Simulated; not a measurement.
```yaml
crystal:
  lattice:
    - [3.77679, 0.00000, 0.00000]
    - [-1.88840, 3.27080, 0.00000]
    - [0.00000, 0.00000, 17.93033]
  atoms:
    - { symbol: Sr, position: [0.66667, 0.33333, 0.09375] }
    - { symbol: Sr, position: [0.33333, 0.66667, 0.42709] }
    - { symbol: Sr, position: [0.00000, 0.00000, 0.76042] }
    - { symbol: Sr, position: [0.00000, 0.00000, 0.23958] }
    - { symbol: Sr, position: [0.66667, 0.33333, 0.57291] }
    - { symbol: Sr, position: [0.33333, 0.66667, 0.90625] }
    - { symbol: H, position: [0.00000, 0.00000, 0.00000] }
    - { symbol: H, position: [0.66667, 0.33333, 0.33333] }
    - { symbol: H, position: [0.33333, 0.66667, 0.66667] }
    - { symbol: N, position: [0.33333, 0.66667, 0.16667] }
    - { symbol: N, position: [0.00000, 0.00000, 0.50000] }
    - { symbol: N, position: [0.66667, 0.33333, 0.83333] }
```

Space group R-3m; a structure from a database of computed crystals, not necessarily the ambient phase; changed on purpose from its base cell (shift of Sr1 along [0 0 1], its symmetry partners moved alike: +0.000 A in the relaxed cell; c/a of the conventional cell at fixed volume 4.7475).

Theory: DFT LDA, scalar-relativistic, plane waves, PAW.

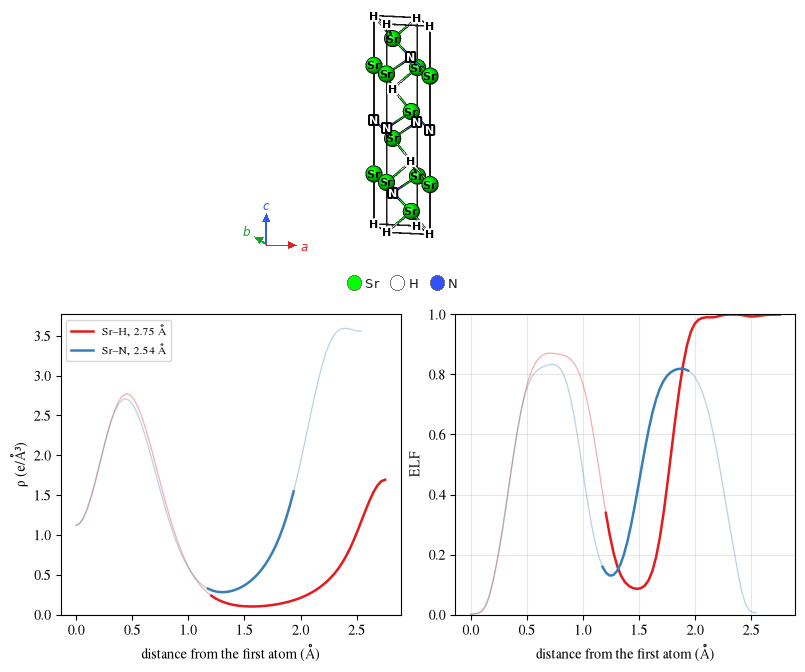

Sr2HN. Valence electron density and ELF along straight lines between neighbouring atoms. Thin, pale parts lie inside the atomic spheres. The structure is drawn too.

The density is the valence pseudo-density of a PAW calculation; it isn't the true density close to the nuclei.

> Compare the contacts.

Sr–H (2.75 Å): ρ is about 0.13 e/Å³ halfway; the ELF climbs to about 1 towards the hydrogen.
Sr–N (2.54 Å): ρ is about 0.28 e/Å³ halfway; the ELF peaks at about 0.80 in the valence shell of N, 0.7 Å from its nucleus, and drops to about 0.15 between the two atoms (a closed-shell, largely ionic contact).

Time and hardware: the LDA single point behind this (4 atoms in its input) took 8.1 s of wall time on one thread of Arm Neoverse V2. The command was `dft run input.yaml --threads 1 --pin off --max-ram 2048MiB --backend cpu --events-out ev --progress --plain --runs-dir out`. The host was shared with other jobs. The program was a development build.
